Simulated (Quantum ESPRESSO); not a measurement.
# La2O3 (P-3m1) in Quantum ESPRESSO: further runs

Aim: see how the results for La2O3 move with the level of theory and the settings. Levels: PBE, LDA. Tasks: band structure.

Everything below comes from runs of Quantum ESPRESSO 7.5. Logs are shortened: lines on timing, memory, paths and dates and some standing lists are left out, and cuts for length are marked.

## (1) The structure

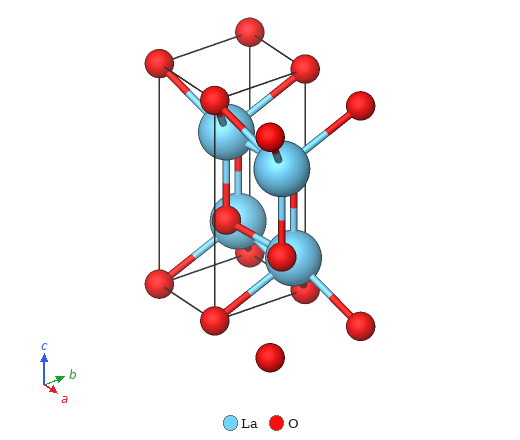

The structure, seen slightly off an axis (lanthanum blue, oxygen red).

The cell is a database's computed one.

## (2) Band structure, PBE

File pw.in:

```
&CONTROL
  calculation = 'scf'
  prefix = 'pwscf'
  outdir = './tmp'
  pseudo_dir = './pseudo'
  tprnfor = .true.
  tstress = .true.
  disk_io = 'low'
/
&SYSTEM
  ibrav = 0
  celldm(1) = 8
  nat = 5
  ntyp = 2
  ecutwfc = 55
  ecutrho = 440
  nbnd = 28
  occupations = 'smearing'
  smearing = 'fd'
  degauss = 0.00367493
/
&ELECTRONS
  conv_thr = 1d-09
  electron_maxstep = 120
  mixing_beta = 0.5
/
ATOMIC_SPECIES
La   138.9055 La.paw.z_11.atompaw.wentzcovitch.v1.2.upf
O     15.9990 O.pbe-n-kjpaw_psl.0.1.UPF
CELL_PARAMETERS alat
  0.9285117057697   0.0000000000000   0.0000000000000
 -0.4642558528849   0.8041147249121   0.0000000000000
  0.0000000000000   0.0000000000000   1.4437397799053
ATOMIC_POSITIONS crystal
La     0.3333333333    0.6666666667    0.2462356800
La     0.6666666667    0.3333333333    0.7537643200
O      0.0000000000    0.0000000000    0.0000000000
O      0.3333333333    0.6666666667    0.6458906500
O      0.6666666667    0.3333333333    0.3541093500
K_POINTS automatic
8 8 5 0 0 0
```

File bands.in:

```
&CONTROL
  calculation = 'bands'
  prefix = 'pwscf'
  outdir = './tmp'
  pseudo_dir = './pseudo'
  disk_io = 'low'
  verbosity = 'high'
/
&SYSTEM
  ibrav = 0
  celldm(1) = 8
  nat = 5
  ntyp = 2
  ecutwfc = 55
  ecutrho = 440
  nbnd = 28
  occupations = 'smearing'
  smearing = 'fd'
  degauss = 0.00367493
/
&ELECTRONS
  conv_thr = 1d-08
  electron_maxstep = 120
  mixing_beta = 0.5
  diago_full_acc = .true.
  startingwfc = 'random'
/
ATOMIC_SPECIES
La   138.9055 La.paw.z_11.atompaw.wentzcovitch.v1.2.upf
O     15.9990 O.pbe-n-kjpaw_psl.0.1.UPF
CELL_PARAMETERS alat
  0.9285117057697   0.0000000000000   0.0000000000000
 -0.4642558528849   0.8041147249121   0.0000000000000
  0.0000000000000   0.0000000000000   1.4437397799053
ATOMIC_POSITIONS crystal
La     0.3333333333    0.6666666667    0.2462356800
La     0.6666666667    0.3333333333    0.7537643200
O      0.0000000000    0.0000000000    0.0000000000
O      0.3333333333    0.6666666667    0.6458906500
O      0.6666666667    0.3333333333    0.3541093500
K_POINTS crystal
60
 0.0000000000  0.0000000000  0.0000000000 1
 0.0714285714  0.0000000000  0.0000000000 1
 0.1428571429  0.0000000000  0.0000000000 1
 0.2142857143  0.0000000000  0.0000000000 1
 0.2857142857  0.0000000000  0.0000000000 1
 0.3571428571  0.0000000000  0.0000000000 1
 0.4285714286  0.0000000000  0.0000000000 1
 0.5000000000  0.0000000000  0.0000000000 1
 0.4583333333  0.0833333333  0.0000000000 1
 0.4166666667  0.1666666667  0.0000000000 1
 0.3750000000  0.2500000000  0.0000000000 1
 0.3333333333  0.3333333333  0.0000000000 1
 0.2962962963  0.2962962963  0.0000000000 1
 0.2592592593  0.2592592593  0.0000000000 1
 0.2222222222  0.2222222222  0.0000000000 1
 0.1851851852  0.1851851852  0.0000000000 1
 0.1481481481  0.1481481481  0.0000000000 1
 0.1111111111  0.1111111111  0.0000000000 1
 0.0740740741  0.0740740741  0.0000000000 1
 0.0370370370  0.0370370370  0.0000000000 1
 0.0000000000  0.0000000000  0.0000000000 1
 0.0000000000  0.0000000000  0.1250000000 1
 0.0000000000  0.0000000000  0.2500000000 1
 0.0000000000  0.0000000000  0.3750000000 1
 0.0000000000  0.0000000000  0.5000000000 1
 0.0625000000  0.0000000000  0.5000000000 1
 0.1250000000  0.0000000000  0.5000000000 1
 0.1875000000  0.0000000000  0.5000000000 1
 0.2500000000  0.0000000000  0.5000000000 1
 0.3125000000  0.0000000000  0.5000000000 1
 0.3750000000  0.0000000000  0.5000000000 1
 0.4375000000  0.0000000000  0.5000000000 1
 0.5000000000  0.0000000000  0.5000000000 1
 0.4666666667  0.0666666667  0.5000000000 1
 0.4333333333  0.1333333333  0.5000000000 1
 0.4000000000  0.2000000000  0.5000000000 1
 0.3666666667  0.2666666667  0.5000000000 1
 0.3333333333  0.3333333333  0.5000000000 1
 0.3030303030  0.3030303030  0.5000000000 1
 0.2727272727  0.2727272727  0.5000000000 1
 0.2424242424  0.2424242424  0.5000000000 1
 0.2121212121  0.2121212121  0.5000000000 1
 0.1818181818  0.1818181818  0.5000000000 1
 0.1515151515  0.1515151515  0.5000000000 1
 0.1212121212  0.1212121212  0.5000000000 1
 0.0909090909  0.0909090909  0.5000000000 1
 0.0606060606  0.0606060606  0.5000000000 1
 0.0303030303  0.0303030303  0.5000000000 1
 0.0000000000  0.0000000000  0.5000000000 1
 0.5000000000  0.0000000000  0.5000000000 1
 0.5000000000  0.0000000000  0.3750000000 1
 0.5000000000  0.0000000000  0.2500000000 1
 0.5000000000  0.0000000000  0.1250000000 1
 0.5000000000  0.0000000000  0.0000000000 1
 0.3333333333  0.3333333333  0.0000000000 1
 0.3333333333  0.3333333333  0.1000000000 1
 0.3333333333  0.3333333333  0.2000000000 1
 0.3333333333  0.3333333333  0.3000000000 1
 0.3333333333  0.3333333333  0.4000000000 1
 0.3333333333  0.3333333333  0.5000000000 1
```

Potentials or basis: SSSP 1.3 efficiency PBE.

Started as:

```sh
$ OMP_NUM_THREADS=1 mpirun -n 2 pw.x -nk 2 -in pw.in > pw.out
$ OMP_NUM_THREADS=1 mpirun -n 2 pw.x -nk 2 -in bands.in > bands.out
```

pw.out:

```text
This program is part of the open-source Quantum ESPRESSO suite
     for quantum simulation of materials; please cite
         "P. Giannozzi et al., J. Phys.:Condens. Matter 21 395502 (2009);
         "P. Giannozzi et al., J. Phys.:Condens. Matter 29 465901 (2017);
         "P. Giannozzi et al., J. Chem. Phys. 152 154105 (2020);
     in publications or presentations arising from this work. More details at

     file La.paw.z_11.atompaw.wentzcovitch.v1.2.upf: wavefunction(s)  6S 0P 5D 0D 4F 0F renormalized
     file O.pbe-n-kjpaw_psl.0.1.UPF: wavefunction(s)  2P renormalized
     Message from routine setup:
     using ibrav=0 with symmetry is DISCOURAGED, use correct ibrav instead

     K-points division:     npool     =       2
     Subspace diagonalization in iterative solution of the eigenvalue problem:
     a serial algorithm will be used

     G-vector sticks info
     --------------------
     sticks:   dense  smooth     PW     G-vecs:    dense   smooth      PW
     Sum        1663     847    241                85955    30493    4733

     Using Slab Decomposition

     bravais-lattice index     =            0
     lattice parameter (alat)  =       8.0000  a.u.
     unit-cell volume          =     551.9049 (a.u.)^3
     number of atoms/cell      =            5
     number of atomic types    =            2
     number of electrons       =        40.00
     number of Kohn-Sham states=           28
     kinetic-energy cutoff     =      55.0000  Ry
     charge density cutoff     =     440.0000  Ry
     scf convergence threshold =      1.0E-09
     mixing beta               =       0.5000
     number of iterations used =            8  plain     mixing
     Exchange-correlation= SLA  PW   PBX  PBC
                           (   1   4   3   4   0   0   0)

     celldm(1)=   8.000000  celldm(2)=   0.000000  celldm(3)=   0.000000
     celldm(4)=   0.000000  celldm(5)=   0.000000  celldm(6)=   0.000000

     crystal axes: (cart. coord. in units of alat)
               a(1) = (   0.928512   0.000000   0.000000 )
               a(2) = (  -0.464256   0.804115   0.000000 )
               a(3) = (   0.000000   0.000000   1.443740 )

     reciprocal axes: (cart. coord. in units 2 pi/alat)
               b(1) = (  1.076992  0.621802 -0.000000 )
               b(2) = (  0.000000  1.243604  0.000000 )
               b(3) = (  0.000000 -0.000000  0.692646 )

     PseudoPot. # 1 for La read from file:
     La.paw.z_11.atompaw.wentzcovitch.v1.2.upf
     Pseudo is Projector augmented-wave + core cor, Zval = 11.0
     Generated using ATOMPAW code
     Shape of augmentation charge: BESSEL
     Using radial grid of 1101 points,  8 beta functions with:
                l(1) =   0
                l(2) =   0
                l(3) =   1
                l(4) =   1
                l(5) =   2
                l(6) =   2
                l(7) =   3
                l(8) =   3
     Q(r) pseudized with 0 coefficients

     PseudoPot. # 2 for O  read from file:
     O.pbe-n-kjpaw_psl.0.1.UPF
     Pseudo is Projector augmented-wave + core cor, Zval =  6.0
     Generated using "atomic" code by A. Dal Corso  v.5.0.99 svn rev. 10869
     Shape of augmentation charge: BESSEL
     Using radial grid of 1095 points,  4 beta functions with:
                l(1) =   0
                l(2) =   0
                l(3) =   1
                l(4) =   1
     Q(r) pseudized with 0 coefficients

     atomic species   valence    mass     pseudopotential
     La               11.00   138.90550     La( 1.00)
     O                 6.00    15.99900     O ( 1.00)

     12 Sym. Ops., with inversion, found

   Cartesian axes

     site n.     atom                  positions (alat units)
         1        La     tau(   1) = (  -0.0000000   0.5360765   0.3555002  )
         2        La     tau(   2) = (   0.4642559   0.2680382   1.0882395  )
         3        O      tau(   3) = (   0.0000000   0.0000000   0.0000000  )
         4        O      tau(   4) = (  -0.0000000   0.5360765   0.9324980  )
         5        O      tau(   5) = (   0.4642559   0.2680382   0.5112418  )

     number of k points=    40  Fermi-Dirac smearing, width (Ry)=  0.0037
                       cart. coord. in units 2pi/alat
        k(    1) = (   0.0000000   0.0000000   0.0000000), wk =   0.0062500
        k(    2) = (   0.0000000   0.0000000   0.1385291), wk =   0.0125000
        k(    3) = (   0.0000000   0.0000000   0.2770582), wk =   0.0125000
        k(    4) = (   0.0000000   0.1554505   0.0000000), wk =   0.0375000
        k(    5) = (   0.0000000   0.1554505   0.1385291), wk =   0.0375000
        k(    6) = (   0.0000000   0.1554505   0.2770582), wk =   0.0375000
[... 32 lines left out ...]
        k(   39) = (  -0.1346240   0.5440766  -0.1385291), wk =   0.0750000
        k(   40) = (  -0.1346240   0.5440766  -0.2770582), wk =   0.0750000

     Dense  grid:    85955 G-vectors     FFT dimensions: (  50,  50,  80)

     Smooth grid:    30493 G-vectors     FFT dimensions: (  36,  36,  60)

     Initial potential from superposition of free atoms

     starting charge      39.9829, renormalised to      40.0000

     negative rho (up, down):  1.199E-04 0.000E+00
     Starting wfcs are   76 randomized atomic wfcs
     Checking if some PAW data can be deallocated...

     Self-consistent Calculation

     iteration #  1     ecut=    55.00 Ry     beta= 0.50
     Davidson diagonalization with overlap
     ethr =  1.00E-02,  avg # of iterations =  2.0

     negative rho (up, down):  4.025E-04 0.000E+00

     total energy              =   -1041.60009929 Ry
     estimated scf accuracy    <       1.63531360 Ry

     iteration #  2     ecut=    55.00 Ry     beta= 0.50
     Davidson diagonalization with overlap
     ethr =  4.09E-03,  avg # of iterations =  4.2
[... 289 lines left out ...]
     iteration # 34     ecut=    55.00 Ry     beta= 0.50
     Davidson diagonalization with overlap
     ethr =  1.61E-11,  avg # of iterations =  4.6

     negative rho (up, down):  3.032E-04 0.000E+00

     End of self-consistent calculation

          k = 0.0000 0.0000 0.0000 (  3801 PWs)   bands (ev):

   -20.0076 -19.7633  -7.1257  -5.8751  -5.4261  -3.4664  -3.4664  -3.2323
    -3.2323  -3.1357  -2.3912   7.4355   7.4355   7.6191   7.6191   7.7384
     8.1635   9.4440   9.4440   9.7054  14.1353  14.4164  14.4164  14.9879
    15.2035  15.2035  15.2065  15.4050

          k = 0.0000 0.0000 0.1385 (  3807 PWs)   bands (ev):

   -19.9854 -19.7871  -7.0671  -5.8741  -5.5344  -3.4467  -3.4467  -3.2526
    -3.2526  -3.0613  -2.3960   7.2643   7.2643   7.4689   7.7815   7.7815
     8.4438   9.4744   9.4744   9.5016  14.2351  14.4656  14.4656  15.0611
    15.1142  15.2054  15.2055  15.5429
[... 260 lines left out ...]
          k =-0.1346 0.5441-0.2771 (  3805 PWs)   bands (ev):

   -19.7668 -19.7404  -7.5821  -7.3345  -5.6315  -3.7778  -3.6565  -3.4875
    -3.2928  -2.2956  -1.6669   7.0522   7.7453   8.0781   8.4543   8.7261
     8.9325   9.3014   9.5368   9.7501  14.1414  14.5026  14.8399  14.9786
    15.1152  15.1549  15.2039  15.2463

     the Fermi energy is    11.4741 ev

!    total energy              =   -1042.27184863 Ry
     total all-electron energy =     -1368.812526 Ry
     estimated scf accuracy    <          8.6E-11 Ry
     smearing contrib. (-TS)   =      -0.00000000 Ry
     internal energy E=F+TS    =   -1042.27184863 Ry

     The total energy is F=E-TS. E is the sum of the following terms:
     one-electron contribution =     -21.14114524 Ry
     hartree contribution      =      39.55485244 Ry
     xc contribution           =     -49.05353157 Ry
     ewald contribution        =    -195.83290784 Ry
     one-center paw contrib.   =    -815.79911642 Ry

     convergence has been achieved in  34 iterations

     negative rho (up, down):  3.032E-04 0.000E+00

     Forces acting on atoms (cartesian axes, Ry/au):

     atom    1 type  1   force =     0.00000000    0.00000000   -0.00206989
     atom    2 type  1   force =     0.00000000    0.00000000    0.00206989
     atom    3 type  2   force =    -0.00000000    0.00000000    0.00000000
     atom    4 type  2   force =    -0.00000000   -0.00000000    0.00008392
     atom    5 type  2   force =    -0.00000000   -0.00000000   -0.00008392

     Total force =     0.002930     Total SCF correction =     0.000002

     Computing stress (Cartesian axis) and pressure

     negative rho (up, down):  3.032E-04 0.000E+00
          total   stress  (Ry/bohr**3)                   (kbar)     P=       23.65
   0.00015799   0.00000000   0.00000000           23.24        0.00        0.00
   0.00000000   0.00015799   0.00000000            0.00       23.24        0.00
  -0.00000000  -0.00000000   0.00016633           -0.00       -0.00       24.47

=------------------------------------------------------------------------------=
   JOB DONE.
=------------------------------------------------------------------------------=
```

Run time: 6.2 min. Hardware: 2 MPI ranks of Arm Neoverse V2, shared host; peak memory 1 GiB.

What came out:

| Quantity | Value |
| --- | --- |
| Free energy | -14180.8309 eV |
| Pressure | 2.4 GPa |
| Largest force | 0.053 eV/Å |
| Band gap on the k mesh | 3.89 eV, indirect (least direct gap 4.06 eV) |
| Band gap along the path | 3.86 eV, indirect (least direct gap 3.97 eV) |

Forces in eV/Å, atoms in the order of the input:
```
La   0.000  0.000 -0.053
La   0.000  0.000  0.053
O    0.000  0.000  0.000
O    0.000  0.000  0.002
O    0.000  0.000 -0.002
```

Levels at the corners of the path, in eV from the valence-band top:
```csv
point,band 17,band 18,band 19,band 20,band 21,band 22,band 23,band 24
Γ,-1.66,-0.38,-0.38,-0.12,4.31,4.59,4.59,5.17
M,-0.74,-0.66,-0.41,-0.29,3.86,4.72,5.18,5.20
K,-0.82,-0.82,-0.80,-0.11,3.86,4.75,4.75,5.01
Γ,-1.66,-0.38,-0.38,-0.12,4.31,4.59,4.59,5.17
A,-1.01,-0.78,-0.28,-0.28,4.70,4.73,4.73,4.97
L,-0.96,-0.71,-0.37,0.00,4.41,4.63,5.07,5.21
H,-0.57,-0.28,-0.28,-0.23,4.26,4.85,4.94,4.94
A,-1.01,-0.78,-0.28,-0.28,4.70,4.73,4.73,4.97
L,-0.96,-0.71,-0.37,0.00,4.41,4.63,5.07,5.21
M,-0.74,-0.66,-0.41,-0.29,3.86,4.72,5.18,5.20
K,-0.82,-0.82,-0.80,-0.11,3.86,4.75,4.75,5.01
H,-0.57,-0.28,-0.28,-0.23,4.26,4.85,4.94,4.94
```

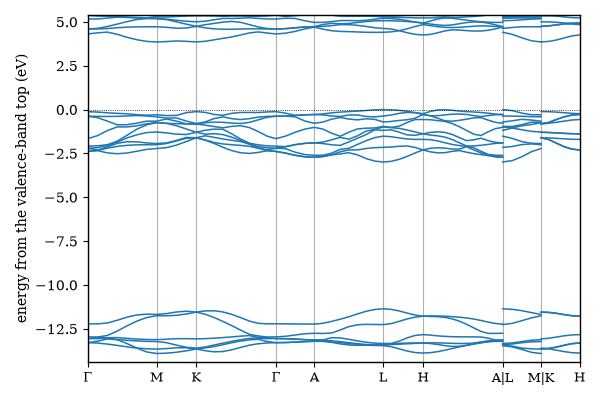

Bands along the path. Deeper bands lie below the picture.

Caveat: some levels on the path didn't converge; spin-orbit coupling is left out, which moves the levels of the heavy elements.

## (3) Band structure, LDA

Edit pw.in of step 2 so:

```diff
@@ -14,4 +14,4 @@
   ntyp = 2
-  ecutwfc = 55
-  ecutrho = 440
+  ecutwfc = 45
+  ecutrho = 360
   nbnd = 28
@@ -27,4 +27,4 @@
 ATOMIC_SPECIES
-La   138.9055 La.paw.z_11.atompaw.wentzcovitch.v1.2.upf
-O     15.9990 O.pbe-n-kjpaw_psl.0.1.UPF
+La   138.9055 la_lda_v1.uspp.F.UPF
+O     15.9990 o_lda_v1.2.uspp.F.UPF
 CELL_PARAMETERS alat
```

Edit bands.in of step 2 so:

```diff
@@ -13,4 +13,4 @@
   ntyp = 2
-  ecutwfc = 55
-  ecutrho = 440
+  ecutwfc = 45
+  ecutrho = 360
   nbnd = 28
@@ -28,4 +28,4 @@
 ATOMIC_SPECIES
-La   138.9055 La.paw.z_11.atompaw.wentzcovitch.v1.2.upf
-O     15.9990 O.pbe-n-kjpaw_psl.0.1.UPF
+La   138.9055 la_lda_v1.uspp.F.UPF
+O     15.9990 o_lda_v1.2.uspp.F.UPF
 CELL_PARAMETERS alat
```

Potentials or basis: GBRV 1.5 LDA.

Started as:

```sh
$ OMP_NUM_THREADS=1 mpirun -n 2 pw.x -nk 2 -in pw.in > pw.out
$ OMP_NUM_THREADS=1 mpirun -n 2 pw.x -nk 2 -in bands.in > bands.out
```

It took 2.2 min on 2 MPI ranks of Arm Neoverse V2, shared host; peak memory 0.78 GiB.

Results (log left out):

* Free energy: -4110.6567 eV
* Pressure: -5.9 GPa
* Largest force: 0.143 eV/Å
* Band gap on the k mesh: 3.82 eV, indirect (least direct gap 3.95 eV)
* Band gap along the path: 3.75 eV, indirect (least direct gap 3.85 eV)

Forces on the atoms (eV/Å):
```
La   0.000  0.000  0.143
La   0.000  0.000 -0.143
O    0.000  0.000  0.000
O    0.000  0.000 -0.020
O    0.000  0.000  0.020
```

Stress tensor (GPa, compression positive):
```
-6.07  0.00  0.00
 0.00 -6.07  0.00
 0.00  0.00 -5.61
```

Levels at the corners of the path, in eV from the valence-band top:
```csv
point,band 18,band 19,band 20,band 21,band 22,band 23
Γ,-0.39,-0.39,-0.12,4.21,4.58,4.58
M,-0.64,-0.42,-0.29,3.79,4.75,5.27
K,-0.84,-0.82,-0.09,3.75,4.78,4.78
Γ,-0.39,-0.39,-0.12,4.21,4.58,4.58
A,-0.83,-0.29,-0.29,4.73,4.77,4.77
L,-0.73,-0.36,0.00,4.41,4.60,5.17
H,-0.28,-0.28,-0.20,4.19,4.86,5.01
A,-0.83,-0.29,-0.29,4.73,4.77,4.77
L,-0.73,-0.36,0.00,4.41,4.60,5.17
M,-0.64,-0.42,-0.29,3.79,4.75,5.27
K,-0.84,-0.82,-0.09,3.75,4.78,4.78
H,-0.28,-0.28,-0.20,4.19,4.86,5.01
```

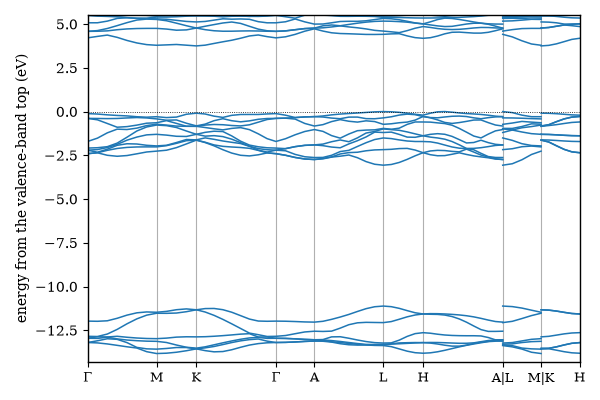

Bands along the path. Deeper bands lie below the picture.

Caveat: some levels on the path didn't converge; spin-orbit coupling is left out, which moves the levels of the heavy elements.
